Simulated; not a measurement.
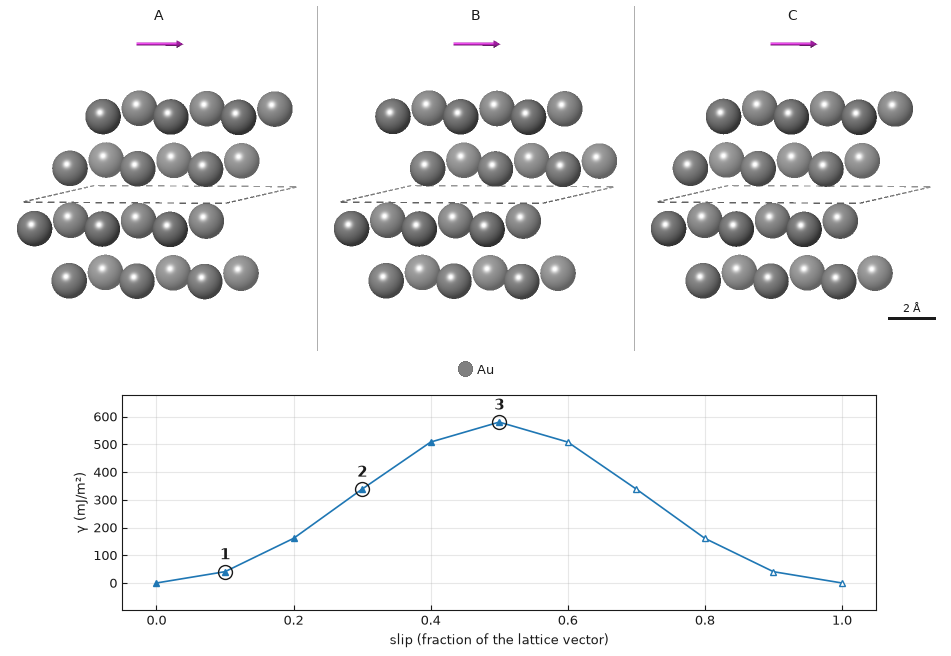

A crystal of Au (Fm-3m): the crystal above a cut along the (1 1 1) plane of the conventional cell (between a plane of Au below and one of Au above, 2.36 Å apart) is slid rigidly by fractions of an in-plane lattice vector 2.89 Å long (a generalised stacking fault). One cut stands in each cell, which starts 14.2 Å high; nothing is relaxed, and the dashed outline marks the cut, the arrow on top the direction of slip. The frames are shuffled; the numbered points of the plot belong to them. Hollow markers are points alike by symmetry, not computed again. Style: spheres-only. Shown: the layers on both sides of the cut, from the side, nearly along the cut plane.

Computed with an electronic-structure code, DFT LDA, scalar-relativistic, plane waves, PAW. Set-up: plane-wave cutoff 420 eV; k-point mesh 18 × 18 × 4; occupations gaussian; smearing width 0.15 eV; no spin polarisation. Energies (free energies at the smearing named) are counted from the cell as listed in its source, which wasn't relaxed.

Which frame belongs to which numbered point?

Answer. Point 1 is frame B (the slip 0.10, 41 mJ/m²); 2 is frame C (the slip 0.30, 338 mJ/m²); 3 is frame A (the slip 0.50, 580 mJ/m²). The curve starts and ends at zero, since a full lattice vector restores the crystal. Its highest computed point is 580 mJ/m² at slip 0.50, which the unstable stacking-fault energy of this rigid path equals or slightly exceeds. No local minimum shows among the points, so there is no metastable fault on this line. The path is symmetric about half-way. Relaxation across the fault would lower the values.

Cost: 6 of the runs behind this (LDA single point; inputs of 6 atoms) took 14 to 60 s of wall time each (median 54 s), on 2 threads of Intel Xeon 6975P-C (Granite Rapids). Launch command: `dft run input.yaml --threads 2 --pin off --max-ram 5120MiB --backend cpu --events-out ev --progress --plain --runs-dir out`. The hosts were shared, and the program was a development build.
